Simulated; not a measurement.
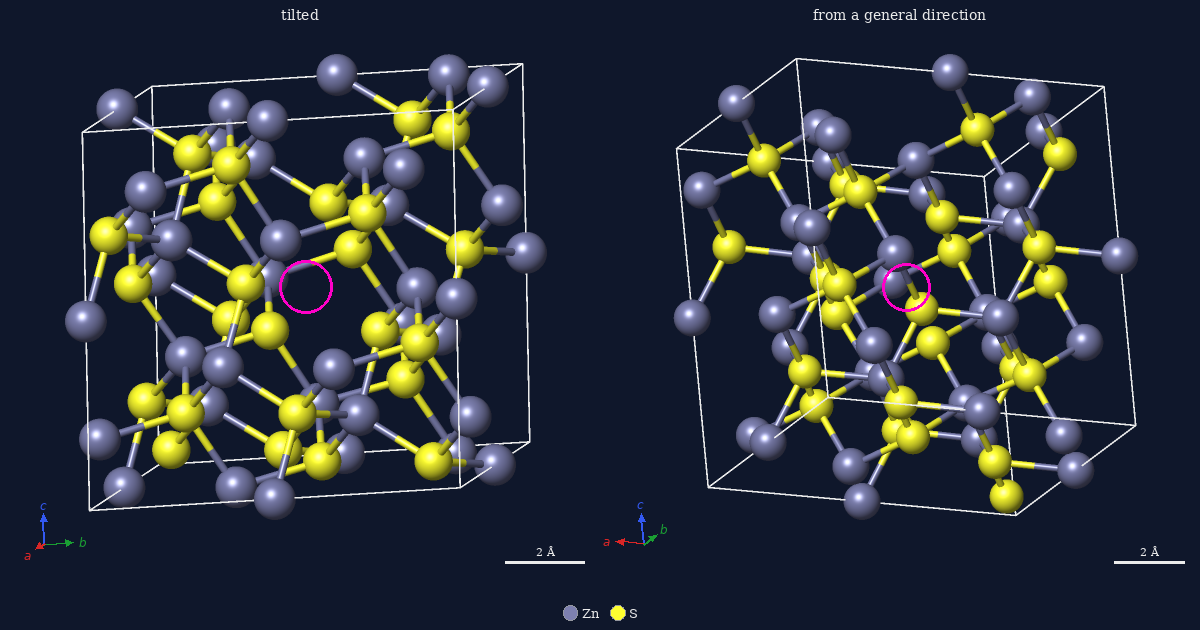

Structure drawing (ball-and-stick), viewed slightly off an axis and from a general direction. The supercell is drawn as a box. The host is ZnS, in a cell of 48 sites, and the cell is neutral. A ring marks the defect's site.

What defect is present?

Answer. A zinc vacancy. Around the empty site lie four S at about 2.3 Å.

Level of theory: DFT PBE, scalar-relativistic, plane waves, PAW. Settings were plane waves up to 420 eV, a 2×2×2 sampling of the Brillouin zone, Gaussian smearing of 0.01 eV, collinear spins.

Does the calculation give a net moment?

Answer. Yes, a net moment of 1.3 μB per cell in this solution, though bands are partly filled on the k-mesh, so it needn't be a moment of the defect.

The atoms were relaxed in the host's cell with DFT PBE, scalar-relativistic, plane waves, PAW.

Run time: the PBE relaxation behind this (47 atoms in its input) took 5.8 min (wall time) on 4 threads of Arm Neoverse V1, with a peak memory of 5.1 GiB. The machine was shared, so the time is rough. The program was a development build.
